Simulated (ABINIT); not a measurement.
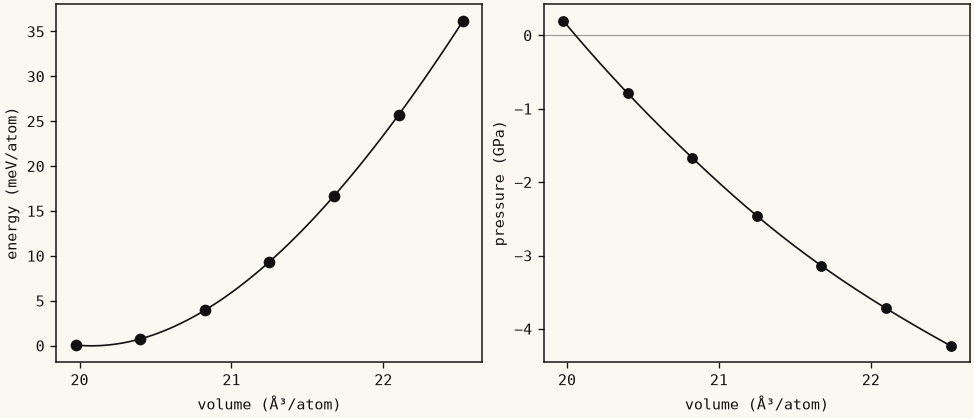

Figure. Energy and pressure against volume for CuCl, space group P6_3mc (No. 186).

A third-order Birch–Murnaghan fit gives V0 = 20.08 Å³/atom, B0 = 49.4 GPa and B′ = 5.2. The energy rises from 0.08 meV/atom at volume 19.975 Å³/atom to 36.17 meV/atom at 22.525 Å³/atom. The pressure falls from 0.20 GPa at volume 19.975 Å³/atom to −4.23 GPa at 22.525 Å³/atom, and changes sign near 20.06 Å³/atom.

Method: plane-wave DFT, no spin polarisation; energies at scaled volumes of the given cell, shape and fractions fixed, counted from the fit's minimum, third-order Birch-Murnaghan fit (ABINIT 10.8.3). Level: PBE.

- k mesh: 8×8×4
- occupations: Fermi–Dirac
- smearing width: 0.05 eV
- potentials: JTH PAW PBE v2.0
- wave cutoff: 707.5 eV
- program settings: ecut fine grid 1306.15 eV

Starting cell:
```xyz
4
Lattice="3.9100 0.0000 0.0000 -1.9550 3.3862 0.0000 0.0000 0.0000 6.4200" Properties=species:S:1:pos:R:3 pbc="T T T"
Cu    1.9550    1.1287    3.2100
Cu    0.0000    2.2574    0.0000
Cl    1.9550    1.1287    5.6817
Cl    0.0000    2.2574    2.4717
```

Limits of the calculation: pressures at fixed basis lie under the slope of the energies; shape and atomic fractions are frozen while scaling, which makes layered, chain and framework solids too stiff.

Input file:
```
ndtset 7
getwfk -1
scalecart1 3*0.9795861087
scalecart2 3*0.9864848297
scalecart3 3*0.9932883884
scalecart4 3*1.0000000000
scalecart5 3*1.0066227096
scalecart6 3*1.0131594038
scalecart7 3*1.0196128224

pp_dirpath "./"
pseudos "Cu.GGA_PBE-JTH.xml, Cl.GGA_PBE-JTH.xml"

acell 3*1.0
rprim
     7.3888291473     0.0000000000     0.0000000000
    -3.6944145736     6.3989137458     0.0000000000
     0.0000000000     0.0000000000    12.1320417201
ntypat 2
znucl 29 17
natom 4
typat 1 1 2 2
xred
     0.6666666667     0.3333333333     0.5000000000
     0.3333333333     0.6666666667     0.0000000000
     0.6666666667     0.3333333333     0.8850000000
     0.3333333333     0.6666666667     0.3850000000

ecut 26.0
pawecutdg 48.0
pawxcdev 0

kptopt 1
ngkpt 8 8 4
nshiftk 1
shiftk 0.0 0.0 0.0

ixc 11

nband 32
occopt 3
tsmear 0.05 eV

nstep 100
tolvrs 1.0e-9

iomode 3
prtwf 1
prtden 0
prteig 0
prtebands 0
```

Run as:
```bash
abinit run.abi > log 2>&1
```

Time and hardware: the PBE equation of state behind this (4 atoms in its input) took 20 min of wall time on one thread of Intel Xeon Platinum 8259CL (Skylake/Cascade Lake). The host was shared with other jobs, which can slow a run.
